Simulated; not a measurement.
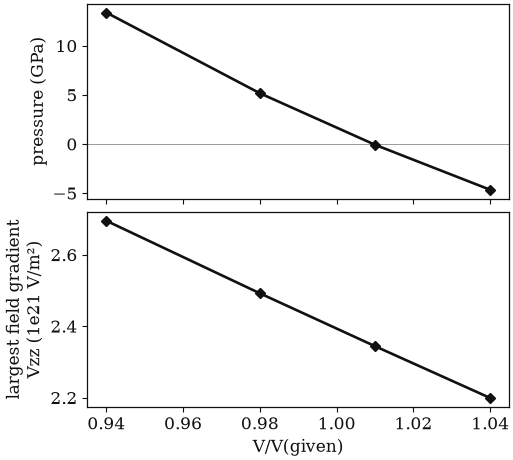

The plot gives the computed pressure and largest field gradient Vzz against V/V(given) for C, space group R-3m (No. 166).

Cell as given: a = 11.240 Å, b = 11.240 Å, c = 11.240 Å, α = 12.56°, β = 12.56°, γ = 12.56°; 4 atoms.

Method: periodic Kohn-Sham DFT of a crystal at fixed atoms, scaled to the stated factor times the given cell; pressure positive in compression. Level: PBE.

method frozen-core PAW; relativity scalar; k mesh 15×15×15; occupations Fermi–Dirac; smearing width 0.08 eV; wave cutoff 420 eV; PAW set soft_2.

V(given) is 14.61 Å³/atom.

Question: Read off the course of the pressure.

Answer: It falls from 13.4 GPa at V/V(given) 0.94 to −4.7 GPa at 1.04, and changes sign near 1.01.

Question: What does the largest field gradient Vzz do across the range?

Answer: It falls from 2.695 1e21 V/m² at V/V(given) 0.94 to 2.199 1e21 V/m² at 1.04.

Caveats: no gap: field gradients move with the k mesh; the atomic fractions, and in a volume scan the shape, are frozen while scaling, which makes layered, chain and framework solids too stiff.

The computed values:

```
V/V(given)  pressure (GPa)  largest field gradient Vzz (1e21 V/m²)
      0.94            13.4                                   2.695
      0.98             5.2                                   2.492
      1.01            -0.1                                   2.344
      1.04            -4.7                                   2.199
```

Run times: 4 timed runs behind this (inputs of 4 atoms) needed 14 to 22 s of wall time each, on one thread of Arm Neoverse V1. Launch command: `dft run input.yaml --threads 1 --pin off --max-ram 4096MiB --backend cpu --events-out ev --progress --plain --runs-dir out`. The hosts were shared with other jobs. The program was a development build.
